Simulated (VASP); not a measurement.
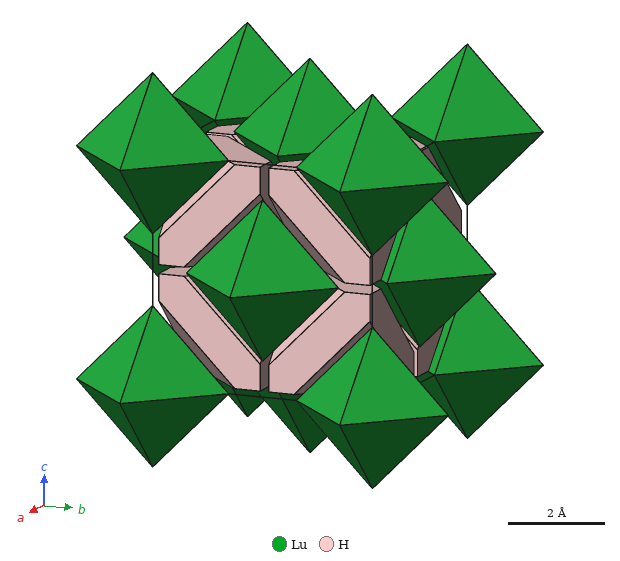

Computed Voronoi cells of the atoms in the unit cell of LuH2 (space group Fm-3m (No. 225), a = 5.033 Å, b = 5.033 Å, c = 5.033 Å, α = 90.00°, β = 90.00°, γ = 90.00°), coloured by the element inside, shrunk a little to part them. Origin: an entry of the Crystallography Open Database, as set up for an electronic-structure calculation.

```tsv
site	Wyckoff	x	y	z
Lu	4a	0.0000	0.0000	0.0000
H	8c	0.2500	0.2500	0.7500
```

Q: What share of the volume falls to each element, and how large are the cells?

A: H: 11.5 Å³ per atom, 72 % of the volume; Lu: 9.0 Å³ per atom, 28 % of the volume. The partition uses no radii, so it reflects positions alone and not ionic sizes.

Q: What shape is the cell of Lu?

A: An octahedron; index ⟨8,0,0,0⟩, 8 faces.

The PBE single point behind this (3 atoms in its input) took 20 s of wall time on one MPI rank of Intel Xeon Platinum 8559C (Emerald Rapids). The command was `mpirun -np 1 vasp_std > vasp.out`. The host was shared, so the time is rough.
